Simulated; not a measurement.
W$_{12}$S$_{23}$ (cell charge −1, with a compensating background) (cell with a defect)

Input file:

```
crystal:
  lattice:
    - [0.0, -10.9455797038, 0.0]
    - [-9.4791500826, 5.4727898519, 0.0]
    - [0.0, 0.0, -16.939467192]
  atoms:
    - { symbol: W, position: [0.6663838453, 0.6553803469, -0.0015013138], spin: 1.0 }
    - { symbol: W, position: [0.5004709031, 0.8317492508, 0.0014742118] }
    - { symbol: W, position: [0.6662842634, 0.1692729318, -0.0002059673] }
    - { symbol: W, position: [0.5004486972, 0.339330315, -0.0046515774], spin: 1.0 }
    - { symbol: W, position: [0.3338176091, 0.4984388789, -0.000549828] }
    - { symbol: W, position: [0.1660773366, 0.6665451519, 0.0008680459] }
    - { symbol: W, position: [-0.0011123908, 0.8309707422, -0.0005417755] }
    - { symbol: W, position: [0.3338785362, 0.0006222093, 0.0006597] }
    - { symbol: W, position: [0.1665684085, 0.1667971793, 0.0008448953] }
    - { symbol: W, position: [-0.0011933567, 0.3331014683, 0.000657174] }
    - { symbol: W, position: [0.8321916809, 0.5053266842, -0.0045720308], spin: 1.0 }
    - { symbol: W, position: [0.8322050365, 0.9976810777, 0.0014665032] }
    - { symbol: S, position: [0.5035273563, 0.660170573, 0.0926798839] }
    - { symbol: S, position: [0.6663208305, 0.0013983375, 0.0935564855] }
    - { symbol: S, position: [0.5026082223, 0.1767049075, 0.0913760043] }
    - { symbol: S, position: [0.3397002871, 0.3368735216, 0.0927282946] }
    - { symbol: S, position: [0.1671547467, 0.4994244407, 0.0931464824] }
    - { symbol: S, position: [-0.0070147273, 0.6635667815, 0.0927899369] }
    - { symbol: S, position: [0.3335491209, 0.8332856122, 0.0942193888] }
    - { symbol: S, position: [0.1655408605, 0.9986453069, 0.0931389583] }
    - { symbol: S, position: [0.9991386923, 0.1661087045, 0.0942099524] }
    - { symbol: S, position: [0.8300342838, 0.3403950887, 0.0913750265] }
    - { symbol: S, position: [0.829246787, 0.8231473612, 0.0926755418] }
    - { symbol: S, position: [0.6663975884, 0.4980725917, 0.9011895847] }
    - { symbol: S, position: [0.5026690193, 0.6665851567, 0.907338595] }
    - { symbol: S, position: [0.6663086681, -0.0005916868, 0.9089050874] }
    - { symbol: S, position: [0.4989747146, 0.1663923988, 0.906249889] }
    - { symbol: S, position: [0.3302054926, 0.3311412715, 0.9051787797] }
    - { symbol: S, position: [0.165746079, 0.4995190113, 0.9079211083] }
    - { symbol: S, position: [0.0024271792, 0.6672012813, 0.9052153102] }
    - { symbol: S, position: [0.3344341026, 0.8330662406, 0.9084741916] }
    - { symbol: S, position: [0.1669388667, 1.0000921646, 0.9079124066] }
    - { symbol: S, position: [0.9982341871, 0.165013898, 0.9084596349] }
    - { symbol: S, position: [0.8336602181, 0.3337437142, 0.9062767981] }
    - { symbol: S, position: [0.8301550416, 0.8304027653, 0.9073314601] }
  host:
    lattice:
      - [3.1597166942, 0.0, 0.0]
      - [-1.5798583471, 2.7363949259, 0.0]
      - [0.0, 0.0, 16.939467192]
    atoms:
      - { symbol: W, position: [0.3333333333, 0.6666666667, 0.0] }
      - { symbol: S, position: [0.6666666667, 0.3333333333, 0.9069626205] }
      - { symbol: S, position: [0.6666666667, 0.3333333333, 0.0930373795] }
total_charge: -1
basis:
  ecutwfc: 420
  xc_grid: 2
kpoints:
  mp_grid: { grid: [2, 2, 2], shift: [0.0, 0.0, 0.0] }
hamiltonian:
  xc: pbe
  dispersion: d3bj
scf:
  occupations: { method: gaussian, width: 0.01 }
output:
  forces: true
  stress: false
  eigenvalues: true
  populations: true
  charged_corrections:
    defect_position: [0.66666667, 0.5, 0.09303738]
    epsilon: [[5.6101, 0.0, 0.0], [0.0, 5.6101, 0.0], [0.0, 0.0, 1.4325]]
  write_density: true
  write_potential: true
  elf: true
  volumetric_format: npy
magnetization:
  spin_polarized: true
relax:
  adjacent_minimum: "off"
  f_tol: 0.025
  max_steps: 45
```

Run with:

```sh
dft run input.yaml --threads 4 --pin off --max-ram 10240MiB --backend cpu --events-out ev --progress --plain --runs-dir out
```

Spin-polarised.

The calculation used DFT PBE+D3(BJ), scalar-relativistic, plane waves, PAW.

Core electrons are frozen (PAW), and the valence fields are smoothed inside the atomic spheres.

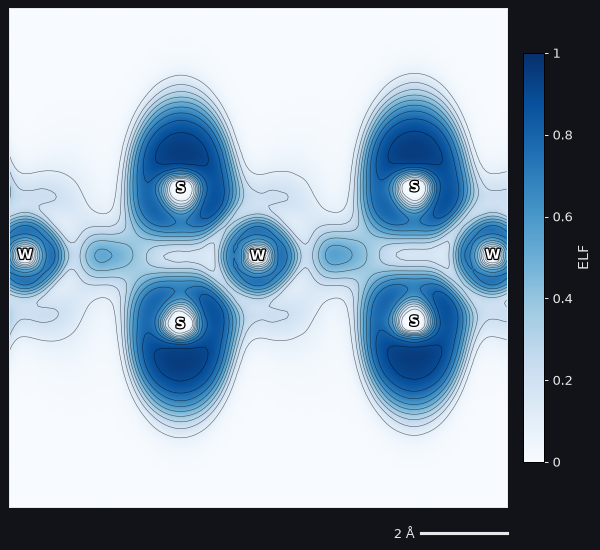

Figure 1. ELF on the (100) plane of the calculation cell, a cut from vacuum to vacuum.

### Describe what can be read from this map.

The section cuts through W and S sites. The features right at W lie inside the PAW spheres, where the map follows smoothed inner orbitals and isn't to be read closely.

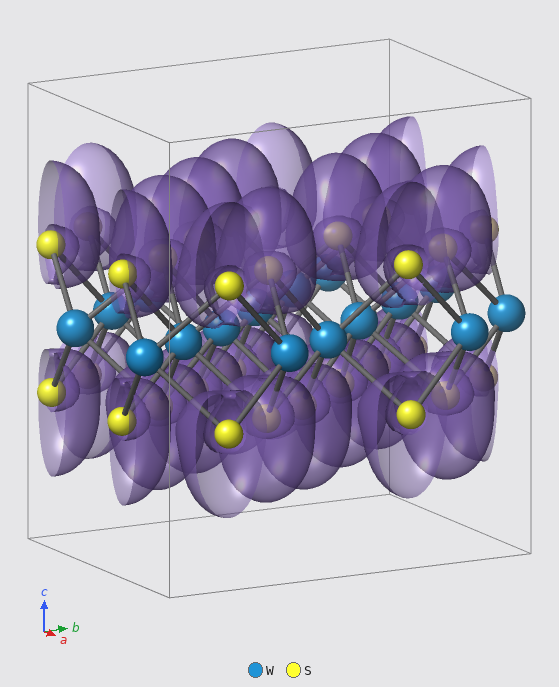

Figure 2. Isosurface of the electron localisation function at 0.7 (purple), seen slightly off an axis. Only the valence region is drawn (cores and ρ < 0.01 e/Å³ removed). Sticks mark near contacts.

### Identify the bonds, lone pairs and shells in this picture.

The ELF exceeds this value in 23 regions wrapped around S (the valence shell of each), counted in one cell of 35 atoms. Counts are for one cell; the picture repeats the cell along the surface. Profiles from the grid: W–S (2.38 Å): the ELF peaks at about 0.85 in the valence shell of S, 0.8 Å from its nucleus, and is about 0.45 at the midpoint. W–S (2.42 Å): the ELF peaks at about 0.85 in the valence shell of S, 0.8 Å from its nucleus, and is about 0.50 at the midpoint.

Timing: the PBE+D3(BJ) relaxation behind this (35 atoms in its input) took 3.3 min (wall time) on 4 threads of Intel Xeon Platinum 8488C (Sapphire Rapids), with a peak memory of 8.2 GiB. The machine was shared, and the program was a development build.
